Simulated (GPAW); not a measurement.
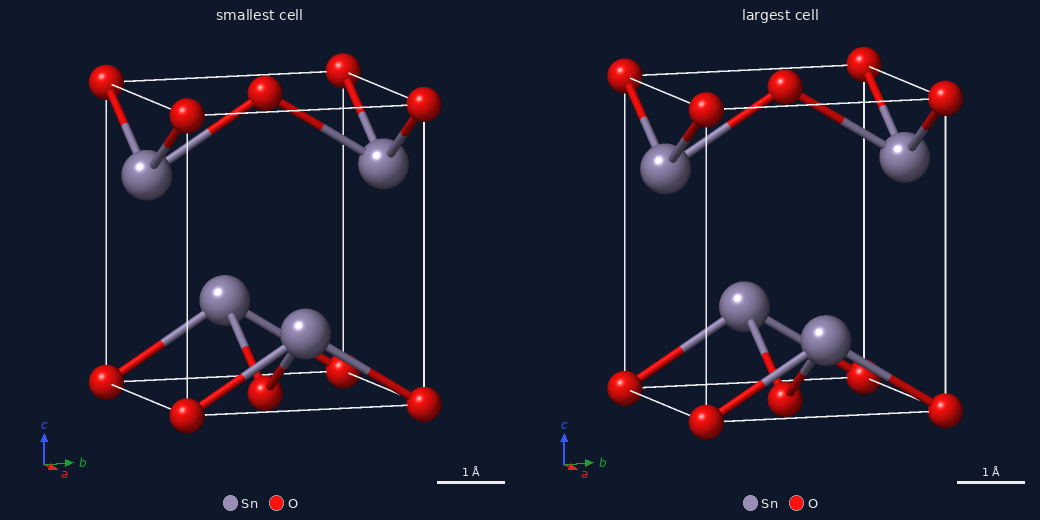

SnO, space group P4/nmm (No. 129), relaxed (cell and atoms, zero pressure) with five choices of dispersion term on top of PBEsol; the smallest and the largest of the relaxed conventional cells are drawn to one scale (sticks follow a distance rule). The start was a structure listed in the Materials Project.

Alike in all runs: GPAW 26.7.0; functional PBEsol; potentials PAW data sets generated in the run's folder for this functional; cutoff 800 eV; k mesh 5 × 5 × 4 on the run's cell of 4 atoms; occupations fermi-dirac, width 0.05 eV; no spin polarisation; no spin-orbit coupling.

```tsv
level	volume (Å³/atom)	a (Å)	c (Å)	gap (eV)
D3(BJ)	16.08	3.759	4.552	metal
D3	?	?	?	?
D3(BJ)-ATM	16.18	3.763	4.570	metal
none	17.07	3.795	4.741	0.29
D4	16.38	3.772	4.605	metal
```

Question: Fill in the row of D3.

Answer: Volume 16.46 Å³/atom; a 3.778 Å; c 4.612 Å; no gap. That is between D4 and none in volume.

Question: Order the levels by the relaxed volume, smallest first.

Answer: D3(BJ) (16.08 Å³/atom), D3(BJ)-ATM (16.18 Å³/atom), D4 (16.38 Å³/atom), D3 (16.46 Å³/atom), none (17.07 Å³/atom). Rows within a few tenths of a per cent can't be told apart.

Gaps are the least found among the computed k-points; where the band edges lie elsewhere, the true gap is smaller, at times by an eV.

Caveat: semilocal functionals underestimate gaps, so a compound with a small gap can come out metallic; the grids may change between steps; gaps of a few tenths of an eV or less are fragile: at this level of theory the bands may already be inverted off the mesh, while measured gaps, where the compound is known, are often wider than semilocal functionals give.

Run times: 5 timed runs behind this (inputs of 4 atoms) needed 5.4 to 6.3 min of wall time each (median 6.2 min), on one thread of Arm Neoverse V1. Of these: PBEsol cell relaxation, 5.4 min; PBEsol+D3 cell relaxation, 6 min; PBEsol+D3(BJ) cell relaxation, 6.2 min; PBEsol+D4 cell relaxation, 6.2 min. This isn't a like-for-like benchmark. The hosts were shared with other jobs, which can slow a run.
